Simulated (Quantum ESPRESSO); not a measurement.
Na: density-of-states run (part 1 of 2)

- system: Na (Im-3m, 1 atom in the cell)
- method: Kohn-Sham DFT of a periodic cell, BLYP, SSSP 1.3 efficiency PBE, no spin polarisation (Quantum ESPRESSO 7.5)

The structure derives from an entry of the Crystallography Open Database.

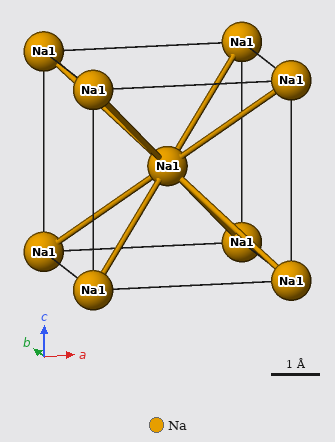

Figure 1. The structure as given in the input (ball-and-stick view of the cell 2 times as large as that of the calculation, set on its symmetry axes, seen slightly off an axis; atoms are numbered from 1 in the order of the input). An atom can appear more than once, as a periodic image. Near neighbours in the periodic cell (some may lie outside the picture): Na has 8 Na at 3.71 Å.

Key numbers:

- outcome: converged
- space group (tolerance 0.01 Å): Im-3m (229)
- electrons treated: 9
- free energy: −1296.9102 eV
- Fermi energy: 1.787 eV
- gap on the k-point mesh: none (metallic)
- pressure: −0.34 GPa
- largest force (length of the vector): under 0.001 eV/Å
- hardware: 1 thread of AMD EPYC (Zen 3), 24 GiB of memory available, shared host
- wall time: 32 s
- peak memory: 0.13 GiB

Further notes kept with the run: potentials made for another functional. Points of doubt noted for this run: potentials made for another functional.

The input:
```
&CONTROL
  calculation = 'scf'
  prefix = 'pwscf'
  outdir = './tmp'
  pseudo_dir = './pseudo'
  tprnfor = .true.
  tstress = .true.
  disk_io = 'low'
/
&SYSTEM
  space_group = 229
  A = 4.282
  nat = 1
  ntyp = 1
  ecutwfc = 55
  ecutrho = 440
  nbnd = 10
  input_dft = 'blyp'
  occupations = 'smearing'
  smearing = 'fd'
  degauss = 0.00734986
/
&ELECTRONS
  conv_thr = 2d-10
  electron_maxstep = 120
  mixing_beta = 0.5
/
ATOMIC_SPECIES
Na    22.9898 na_pbe_v1.5.uspp.F.UPF
ATOMIC_POSITIONS crystal_sg
Na     0.0000000000    0.0000000000    0.0000000000
K_POINTS automatic
9 9 9 0 0 0
```

File nscf.in:
```
&CONTROL
  calculation = 'nscf'
  prefix = 'pwscf'
  outdir = './tmp'
  pseudo_dir = './pseudo'
  disk_io = 'low'
/
&SYSTEM
  space_group = 229
  A = 4.282
  nat = 1
  ntyp = 1
  ecutwfc = 55
  ecutrho = 440
  nbnd = 10
  input_dft = 'blyp'
  occupations = 'tetrahedra_opt'
/
&ELECTRONS
  conv_thr = 1d-08
  electron_maxstep = 120
  mixing_beta = 0.5
/
ATOMIC_SPECIES
Na    22.9898 na_pbe_v1.5.uspp.F.UPF
ATOMIC_POSITIONS crystal_sg
Na     0.0000000000    0.0000000000    0.0000000000
K_POINTS automatic
14 14 14 0 0 0
```

File dos.in:
```
&DOS
  prefix = 'pwscf'
  outdir = './tmp'
  fildos = 'dos.dat'
  Emin = -13
  Emax = 12
  DeltaE = 0.05
/
```

Run as:
```bash
OMP_NUM_THREADS=1 pw.x -in pw.in > pw.out
OMP_NUM_THREADS=1 pw.x -in nscf.in > nscf.out
OMP_NUM_THREADS=1 dos.x -in dos.in > dos.out
```

Output:
```
This program is part of the open-source Quantum ESPRESSO suite
     for quantum simulation of materials; please cite
         "P. Giannozzi et al., J. Phys.:Condens. Matter 21 395502 (2009);
         "P. Giannozzi et al., J. Phys.:Condens. Matter 29 465901 (2017);
         "P. Giannozzi et al., J. Chem. Phys. 152 154105 (2020);
          URL
     in publications or presentations arising from this work. More details at

     IMPORTANT: XC functional enforced from input :
     Exchange-correlation= BLYP
                           (   1   3   1   3   0   0   0)
     Any further DFT definition will be discarded
     Please, verify this is what you really want

     G-vector sticks info
     --------------------
     sticks:   dense  smooth     PW     G-vecs:    dense   smooth      PW
     Sum        1621     809    241                41235    14627    2347

     Using Slab Decomposition

     bravais-lattice index     =            3
     lattice parameter (alat)  =       8.0918  a.u.
     unit-cell volume          =     264.9150 (a.u.)^3
     number of atoms/cell      =            1
     number of atomic types    =            1
     number of electrons       =         9.00
     number of Kohn-Sham states=           10
     kinetic-energy cutoff     =      55.0000  Ry
     charge density cutoff     =     440.0000  Ry
     scf convergence threshold =      2.0E-10
     mixing beta               =       0.5000
     number of iterations used =            8  plain     mixing
     Exchange-correlation= BLYP
                           (   1   3   1   3   0   0   0)

     celldm(1)=   8.091807  celldm(2)=   0.000000  celldm(3)=   0.000000
     celldm(4)=   0.000000  celldm(5)=   0.000000  celldm(6)=   0.000000

     crystal axes: (cart. coord. in units of alat)
               a(1) = (   0.500000   0.500000   0.500000 )
               a(2) = (  -0.500000   0.500000   0.500000 )
               a(3) = (  -0.500000  -0.500000   0.500000 )

     reciprocal axes: (cart. coord. in units 2 pi/alat)
               b(1) = (  1.000000  0.000000  1.000000 )
               b(2) = ( -1.000000  1.000000  0.000000 )
               b(3) = (  0.000000 -1.000000  1.000000 )

     PseudoPot. # 1 for Na read from file:
     na_pbe_v1.5.uspp.F.UPF
     Pseudo is Ultrasoft, Zval =  9.0
     Generated by new atomic code, or converted to UPF format
     Using radial grid of  819 points,  5 beta functions with:
                l(1) =   0
                l(2) =   0
                l(3) =   1
                l(4) =   1
                l(5) =   2
     Q(r) pseudized with  8 coefficients,  rinner =    1.250   1.250   1.250
                                                       1.250   1.250

     atomic species   valence    mass     pseudopotential
     Na                9.00    22.98980     Na( 1.00)

     48 Sym. Ops., with inversion, found

   Cartesian axes

     site n.     atom                  positions (alat units)
         1        Na     tau(   1) = (   0.0000000   0.0000000   0.0000000  )

     number of k points=    35  Fermi-Dirac smearing, width (Ry)=  0.0073
                       cart. coord. in units 2pi/alat
        k(    1) = (   0.0000000   0.0000000   0.0000000), wk =   0.0027435
        k(    2) = (   0.0000000  -0.1111111   0.1111111), wk =   0.0329218
        k(    3) = (   0.0000000  -0.2222222   0.2222222), wk =   0.0329218
        k(    4) = (   0.0000000  -0.3333333   0.3333333), wk =   0.0329218
        k(    5) = (   0.0000000  -0.4444444   0.4444444), wk =   0.0329218
        k(    6) = (  -0.1111111  -0.1111111   0.2222222), wk =   0.0658436
        k(    7) = (  -0.1111111  -0.2222222   0.3333333), wk =   0.1316872
        k(    8) = (  -0.1111111  -0.3333333   0.4444444), wk =   0.1316872
        k(    9) = (  -0.1111111   0.5555556  -0.4444444), wk =   0.0658436
        k(   10) = (  -0.2222222  -0.2222222   0.4444444), wk =   0.0658436
        k(   11) = (  -0.2222222   0.6666667  -0.4444444), wk =   0.1316872
        k(   12) = (  -0.3333333   0.6666667  -0.3333333), wk =   0.0219479
        k(   13) = (   0.0000000   0.0000000   0.2222222), wk =   0.0164609
        k(   14) = (   0.0000000  -0.1111111   0.3333333), wk =   0.0658436
        k(   15) = (   0.0000000  -0.2222222   0.4444444), wk =   0.0658436
        k(   16) = (   0.0000000  -0.3333333   0.5555556), wk =   0.0658436
        k(   17) = (  -0.1111111  -0.1111111   0.4444444), wk =   0.0658436
        k(   18) = (  -0.1111111  -0.2222222   0.5555556), wk =   0.1316872
        k(   19) = (  -0.1111111   0.6666667  -0.3333333), wk =   0.0658436
        k(   20) = (  -0.2222222   0.2222222   0.2222222), wk =   0.0219479
        k(   21) = (  -0.2222222   0.7777778  -0.3333333), wk =   0.0658436
        k(   22) = (  -0.3333333   0.3333333   0.2222222), wk =   0.0658436
        k(   23) = (   0.5555556  -0.5555556   0.2222222), wk =   0.0658436
        k(   24) = (   0.5555556  -0.6666667   0.3333333), wk =   0.0658436
        k(   25) = (   0.4444444  -0.5555556   0.3333333), wk =   0.0658436
        k(   26) = (   0.0000000   0.0000000   0.4444444), wk =   0.0164609
        k(   27) = (   0.0000000  -0.1111111   0.5555556), wk =   0.0658436
        k(   28) = (   0.0000000  -0.2222222   0.6666667), wk =   0.0658436
        k(   29) = (  -0.1111111  -0.1111111   0.6666667), wk =   0.0658436
        k(   30) = (  -0.1111111   0.7777778  -0.2222222), wk =   0.0658436
        k(   31) = (   0.5555556  -0.5555556   0.4444444), wk =   0.0219479
        k(   32) = (   0.0000000   0.0000000   0.6666667), wk =   0.0164609
        k(   33) = (   0.0000000  -0.1111111   0.7777778), wk =   0.0658436
        k(   34) = (  -0.1111111   0.8888889  -0.1111111), wk =   0.0219479
        k(   35) = (   0.0000000   0.0000000   0.8888889), wk =   0.0164609

     Dense  grid:    41235 G-vectors     FFT dimensions: (  48,  48,  48)

     Smooth grid:    14627 G-vectors     FFT dimensions: (  36,  36,  36)

     Initial potential from superposition of free atoms

     starting charge       8.9937, renormalised to       9.0000
     Starting wfcs are    5 randomized atomic wfcs +    5 random wfcs

     Self-consistent Calculation

     iteration #  1     ecut=    55.00 Ry     beta= 0.50
     Davidson diagonalization with overlap
     ethr =  1.00E-02,  avg # of iterations =  5.8

     Threshold (ethr) on eigenvalues was too large:
     Diagonalizing with lowered threshold

     Davidson diagonalization with overlap
     c_bands:  1 eigenvalues not converged
     c_bands:  1 eigenvalues not converged
     ethr =  8.31E-06,  avg # of iterations =  7.6

     total energy              =     -95.31905878 Ry
     estimated scf accuracy    <       0.00073993 Ry

     iteration #  2     ecut=    55.00 Ry     beta= 0.50
     Davidson diagonalization with overlap
     ethr =  8.22E-06,  avg # of iterations =  1.3

     total energy              =     -95.32055298 Ry
     estimated scf accuracy    <       0.00009632 Ry

     iteration #  3     ecut=    55.00 Ry     beta= 0.50
     Davidson diagonalization with overlap
     ethr =  1.07E-06,  avg # of iterations =  1.6

     total energy              =     -95.32098702 Ry
     estimated scf accuracy    <       0.00001344 Ry

     iteration #  4     ecut=    55.00 Ry     beta= 0.50
     Davidson diagonalization with overlap
     ethr =  1.49E-07,  avg # of iterations =  1.6

     total energy              =     -95.32110021 Ry
     estimated scf accuracy    <       0.00000032 Ry

     iteration #  5     ecut=    55.00 Ry     beta= 0.50
     Davidson diagonalization with overlap
     ethr =  3.59E-09,  avg # of iterations =  2.1

     total energy              =     -95.32112871 Ry
     estimated scf accuracy    <       0.00000007 Ry

     iteration #  6     ecut=    55.00 Ry     beta= 0.50
     Davidson diagonalization with overlap
     ethr =  8.05E-10,  avg # of iterations =  2.0

     total energy              =     -95.32113585 Ry
     estimated scf accuracy    <          9.1E-09 Ry

     iteration #  7     ecut=    55.00 Ry     beta= 0.50
     Davidson diagonalization with overlap
     ethr =  1.01E-10,  avg # of iterations =  2.0

     total energy              =     -95.32113763 Ry
     estimated scf accuracy    <          1.5E-09 Ry

     iteration #  8     ecut=    55.00 Ry     beta= 0.50
     Davidson diagonalization with overlap
     ethr =  1.68E-11,  avg # of iterations =  2.0

     End of self-consistent calculation

          k = 0.0000 0.0000 0.0000 (  1865 PWs)   bands (ev):

   -51.5929 -23.5321 -23.5321 -23.5321  -1.3956  13.0795  13.0795  13.0795
    14.1650  14.1660

          k = 0.0000-0.1111 0.1111 (  1833 PWs)   bands (ev):

   -51.5928 -23.5355 -23.5333 -23.5321  -1.1864  10.9654  12.1438  12.2859
    12.9435  13.4088

          k = 0.0000-0.2222 0.2222 (  1831 PWs)   bands (ev):

   -51.5923 -23.5440 -23.5362 -23.5320  -0.5636   8.2317  11.0228  11.3674
    11.8637  12.6654

          k = 0.0000-0.3333 0.3333 (  1826 PWs)   bands (ev):

   -51.5918 -23.5536 -23.5395 -23.5320   0.4603   5.7793  10.2416  10.7380
    11.1434  11.9922

          k = 0.0000-0.4444 0.4444 (  1810 PWs)   bands (ev):

   -51.5915 -23.5598 -23.5417 -23.5320   1.8639   3.6609   9.8465  10.4227
    10.7842  11.6160

          k =-0.1111-0.1111 0.2222 (  1843 PWs)   bands (ev):

   -51.5925 -23.5413 -23.5345 -23.5329  -0.7705   9.5067   9.9217  11.4653
    12.9498  13.4873

          k =-0.1111-0.2222 0.3333 (  1823 PWs)   bands (ev):

   -51.5920 -23.5497 -23.5380 -23.5332   0.0528   7.0879   8.8300  10.6141
    12.3191  13.7159

          k =-0.1111-0.3333 0.4444 (  1827 PWs)   bands (ev):

   -51.5916 -23.5568 -23.5415 -23.5332   1.2672   4.8170   8.2542  10.0810
    11.7934  13.5215

          k =-0.1111 0.5556-0.4444 (  1820 PWs)   bands (ev):

   -51.5914 -23.5595 -23.5429 -23.5332   2.7226   3.0072   8.0631   9.9007
    11.6119  13.3791

          k =-0.2222-0.2222 0.4444 (  1827 PWs)   bands (ev):

   -51.5916 -23.5544 -23.5417 -23.5346   1.0665   6.1005   6.6490   9.9015
    12.9662  13.6174

          k =-0.2222 0.6667-0.4444 (  1824 PWs)   bands (ev):

   -51.5914 -23.5562 -23.5458 -23.5351   2.4533   4.2300   6.0399   9.5329
    12.8720  14.5566

          k =-0.3333 0.6667-0.3333 (  1815 PWs)   bands (ev):

   -51.5913 -23.5518 -23.5518 -23.5357   3.8424   3.8424   4.4908   9.3462
    14.1071  14.1072
```
